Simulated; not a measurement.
MoP$_{4}$: several calculations on one system

### Relaxation

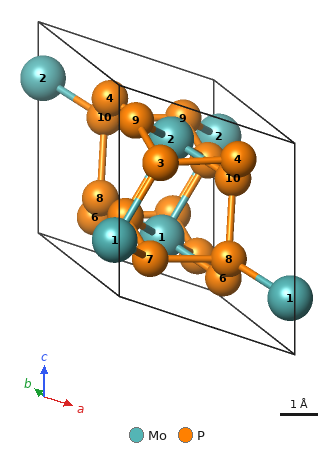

This is the input geometry for a relaxation of crystalline MoP$_{4}$ (set up in C2/c). Style: ball-and-stick. Shown: the conventional cell (2 times the calculation's cell), slightly off an axis. Lengths and directions refer to the drawn axes.

Case: biaxial strain in the a-b plane of -2.0 %; c and atoms relaxed.

All numbers below come from an electronic-structure code, DFT PBEsol, scalar-relativistic, plane waves, PAW.

Input file:
```yaml
crystal:
  lattice:
    - [2.5939522291, -5.4460727195, 0.0047374645]
    - [2.5939522291, 5.4460727195, 0.0047374645]
    - [-1.9938266151, 0.0, 5.4730183286]
  atoms:
    - { symbol: Mo, position: [0.9420341233, 0.0579658767, 0.25] }
    - { symbol: Mo, position: [0.0579658767, 0.9420341233, 0.75] }
    - { symbol: P, position: [0.1826551318, 0.3747878841, 0.6804683651] }
    - { symbol: P, position: [0.6252121159, 0.8173448682, 0.8195316349] }
    - { symbol: P, position: [0.8173448682, 0.6252121159, 0.3195316349] }
    - { symbol: P, position: [0.3747878841, 0.1826551318, 0.1804683651] }
    - { symbol: P, position: [0.0569207562, 0.4964953365, 0.1890859712] }
    - { symbol: P, position: [0.5035046635, 0.9430792438, 0.3109140288] }
    - { symbol: P, position: [0.9430792438, 0.5035046635, 0.8109140288] }
    - { symbol: P, position: [0.4964953365, 0.0569207562, 0.6890859712] }
basis:
  ecutwfc: 420
kpoints:
  mp_grid: { grid: [8, 8, 8] }
hamiltonian:
  xc: pbesol
scf:
  occupations: { method: gaussian, width: 0.1 }
output:
  forces: true
  stress: true
  eigenvalues: true
relax:
  adjacent_minimum: "off"
  f_tol: 0.008
  max_steps: 40
  cell: { stress_tol: 0.015, fix: [a, b, gamma] }
```

Launched with:
```bash
dft run input.yaml --threads 2 --pin off --max-ram 5120MiB --backend cpu --events-out ev --progress --plain --runs-dir out
```

> Where does the relaxation end?

The largest moves relative to the cell, 0.012 Å, are those of P3, P4, P5 and P6. P6 goes roughly along [0 −1 −3]. Mo stays in place. The volume changes by −0.5 %, with a unchanged at 5.188 Å, b unchanged at 10.892 Å, c 5.825 → 5.801 Å (−0.4 %), β 109.9° → 110.0°. Near-neighbour distances that change, for instance: Mo1–P3 2.466 → 2.447 Å, P7–P9 2.224 → 2.207 Å, Mo1–P5 2.339 → 2.346 Å, P3–P9 2.198 → 2.203 Å. The space group stays C2/c (No. 15). The energy falls by 1.1 meV per atom in 4 accepted moves (5 points after the start). Largest force component: 0.16 eV/Å at the start, 0.0016 eV/Å at the end. The pressure goes from 5.53 to 6.17 GPa. At 1 point the geometry stayed and the basis and grid were re-selected for the new cell (energy shift of less than 0.05 meV per atom at most each time).

Step by step:

| step | E − E(0), meV/atom | largest force component, eV/Å | pressure, GPa | volume, Å³/atom | note |
| --- | --- | --- | --- | --- | --- |
| 0 | 0.00 | 0.1562 | 5.53 | 15.474 |  |
| 1 | -0.94 | 0.0983 | 6.42 | 15.372 |  |
| 2 | -1.11 | 0.0314 | 6.22 | 15.394 |  |
| 3 | -1.12 | 0.0069 | 6.15 | 15.398 |  |
| 4 | -1.12 | 0.0016 | 6.17 | 15.397 |  |
| 5 | -1.10 | 0.0016 | 6.17 | 15.397 | same geometry, new basis |

### Relaxation

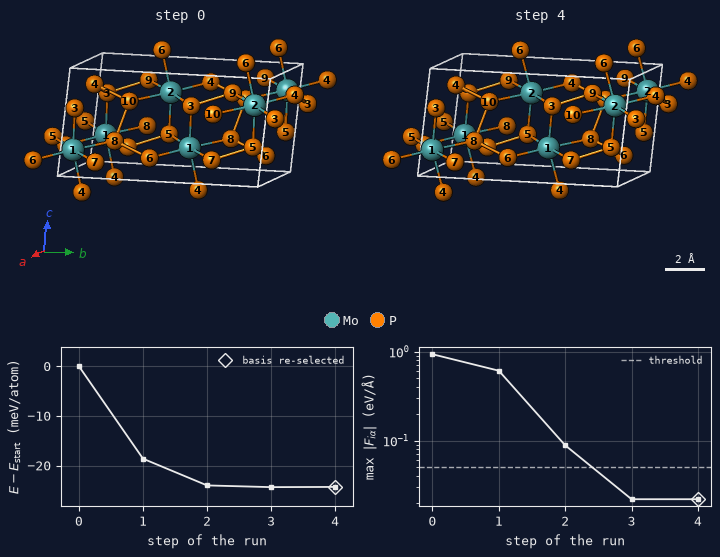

First and last geometry of a relaxation of solid MoP4 (set up in C2/c) (coarse preliminary run), with the history of the run. Style: ball-and-stick. Shown: the conventional cell (2 times the calculation's cell), slightly off an axis. Lengths and directions refer to the drawn axes.

All numbers below come from an electronic-structure code, DFT PBEsol, scalar-relativistic, plane waves, PAW. Set-up: plane-wave cutoff 420 eV; k-point mesh 4 × 4 × 4; occupations gaussian; smearing width 0.1 eV; no spin polarisation; cell and atoms relaxed; force threshold 0.05 eV/Å; at most 80 steps.

Read the history and describe the run.

Answer. It converged. The largest moves relative to the cell, 0.083 Å, are those of P3, P4, P5 and P6. P3 goes along [1 2 1]. Largest moves by element: P 0.083 Å, Mo 0.048 Å. Cell: a 5.313 → 5.293 Å (−0.4 %), b 11.139 → 11.110 Å (−0.3 %), c 5.820 → 5.782 Å (−0.6 %). Volume −1.2 %. Near-neighbour distances that change, for instance: P3–P9 2.299 → 2.231 Å, P3–P4 2.250 → 2.196 Å, P7–P8 2.253 → 2.214 Å, Mo1–P7 2.393 → 2.423 Å. Bond angles that change, for instance: P3–Mo1–P4 166.2° → 160.4°, Mo1–P6–Mo2 85.0° → 82.0°, P3–Mo1–P5 95.0° → 98.0°. The space group stays C2/c (No. 15). Over 3 accepted moves (4 points after the start) the energy falls by 24.3 meV per atom. Largest force component: 0.94 eV/Å at the start, 0.022 eV/Å at the end. Pressure: −0.65 GPa at the start and 0.06 GPa at the end. At 1 point the geometry stayed and the basis and grid were re-selected for the new cell (energy shift of less than 0.05 meV per atom at most each time). Cost: 31 s on 2 threads of Arm Neoverse V2 (shared host), peak memory 0.52 GiB.

### Series

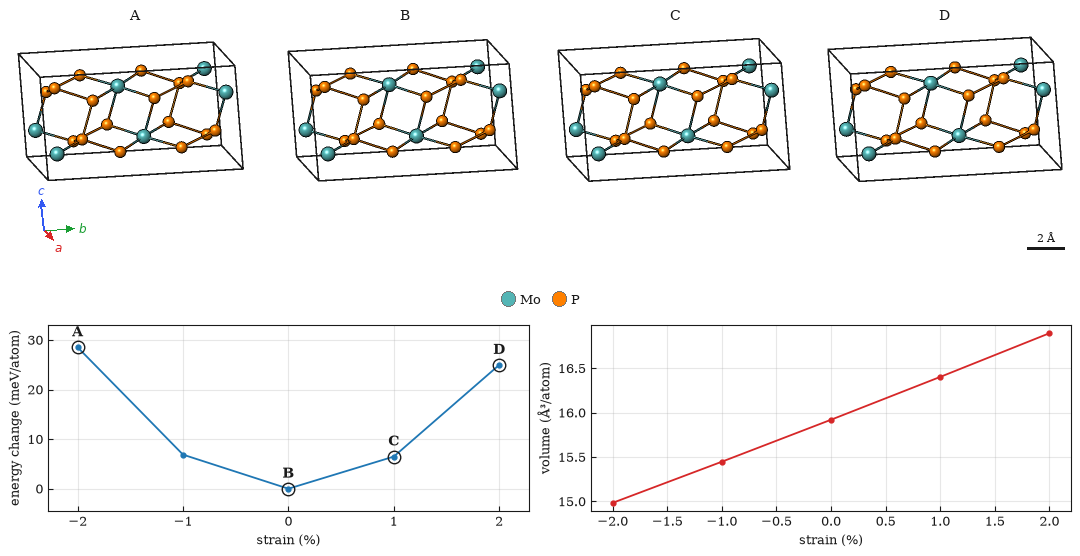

Members of a series of calculations on solid MoP₄ (set up in C2/c), marked on the first curve. The picture is a ball-and-stick view of the conventional cell (2 times the calculation's cell), seen slightly off an axis. Lengths and directions refer to the drawn axes.

The calculation used DFT PBEsol, scalar-relativistic, plane waves, PAW. (plane-wave cutoff 420 eV; k-point mesh 8 × 8 × 8; occupations gaussian; smearing width 0.1 eV; no spin polarisation)

> Describe the series.

Equal strain along all axes, cell held, atoms relaxed. A (strain −2.0 %): energy change 28.5 meV/atom, volume 14.98 Å³ per atom. B (strain 0.0 %): energy change 0.0 meV/atom, volume 15.92 Å³ per atom. C (strain 1.0 %): energy change 6.5 meV/atom, volume 16.40 Å³ per atom. D (strain 2.0 %): energy change 25.0 meV/atom, volume 16.90 Å³ per atom. The rest compares A with D. The drawn cell changes as follows: a 5.188 → 5.400 Å (+4.1 %), b 10.892 → 11.337 Å (+4.1 %), c 5.662 → 5.893 Å (+4.1 %); the volume changes by +12.8 %. Among the bonded contacts that change: Mo–P 2.367 → 2.487 Å, P–P 2.144 → 2.253 Å, P–P 2.171 → 2.256 Å.
